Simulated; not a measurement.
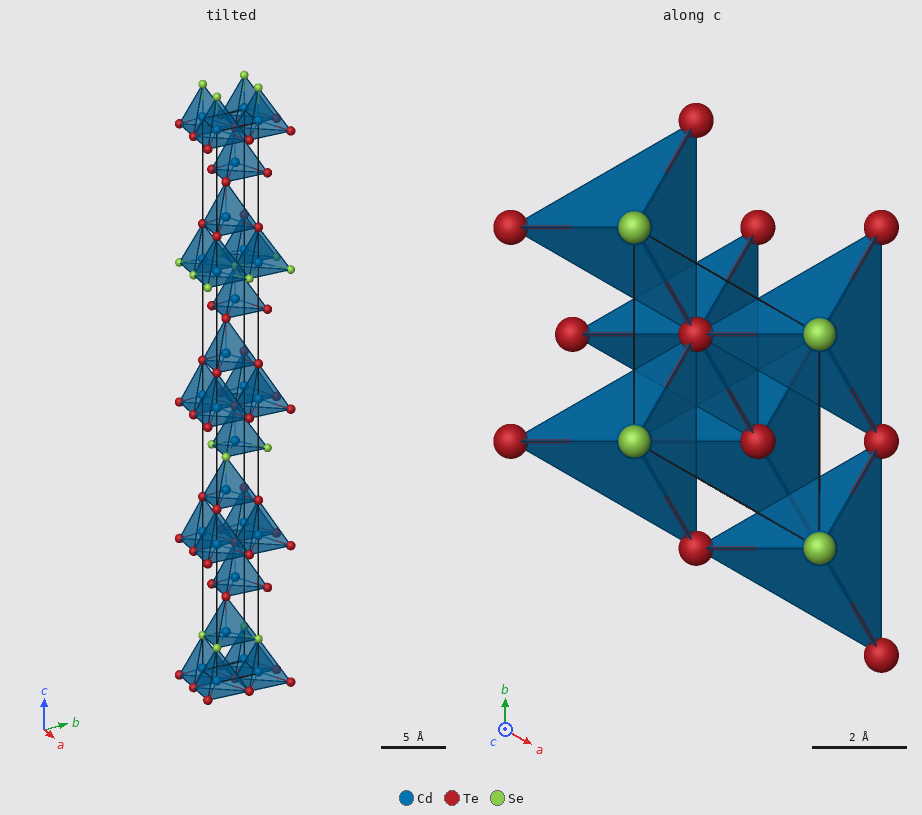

Shown here is a polyhedral view of the crystal, taken slightly off an axis and along the c axis. Atoms at the boundary of the conventional unit cell (the box) are drawn once for each face, edge or corner they touch. Some atoms of the next cells are drawn as well.

Cd4Te3Se, space group R3m (No. 160), a = 4.565 Å, b = 4.565 Å, c = 44.682 Å, α = 90.00°, β = 90.00°, γ = 120.00°. The initial geometry was a structure listed in the Materials Project. Earlier steps of the study, as a rule a relaxation of our own, may have changed the cell and positions, so they can lie some per cent off the listed ones. It went into a calculation with the program.

This one geometry was computed with an electronic-structure code (DFT, plane waves, PAW) at four levels of theory: r2SCAN, PBE, PBE0 and HSE06. It was relaxed beforehand with r2SCAN.

Question: How does the band gap change with the level of theory?

Answer: PBE: a gap of 0.35 eV, direct; r2SCAN: a gap of 0.79 eV, direct; HSE06: a gap of 1.17 eV, direct; PBE0: a gap of 1.78 eV, direct.

Question: Collect the results in a table.

Answer:
| level | cutoff (eV) | k-mesh of the run's cell | gap (eV) | pressure (GPa) |
| --- | --- | --- | --- | --- |
| r2SCAN | 500 | 6×6×6 | 0.79 | 0.0 |
| PBE | 420 | 6×6×6 | 0.35 | 1.1 |
| PBE0 | 420 | 4×4×4 | 1.78 | 0.1 |
| HSE06 | 420 | 4×4×4 | 1.17 | 0.2 |

Gaps are taken on the k-mesh or band path of each run.

Wall time of the runs with 8 atoms in the input: PBE band structure, 37 s; r2SCAN single point, 41 s; HSE06 single point, 8.4 min; PBE0 single point, 8.4 min. They ran on 4 threads of Arm Neoverse V2. Launch command: `dft run input.yaml --threads 4 --pin off --max-ram 5529MiB --backend cpu --events-out ev --progress --plain --runs-dir out`. This isn't a like-for-like benchmark. The hosts were shared with other jobs. The program was a development build.
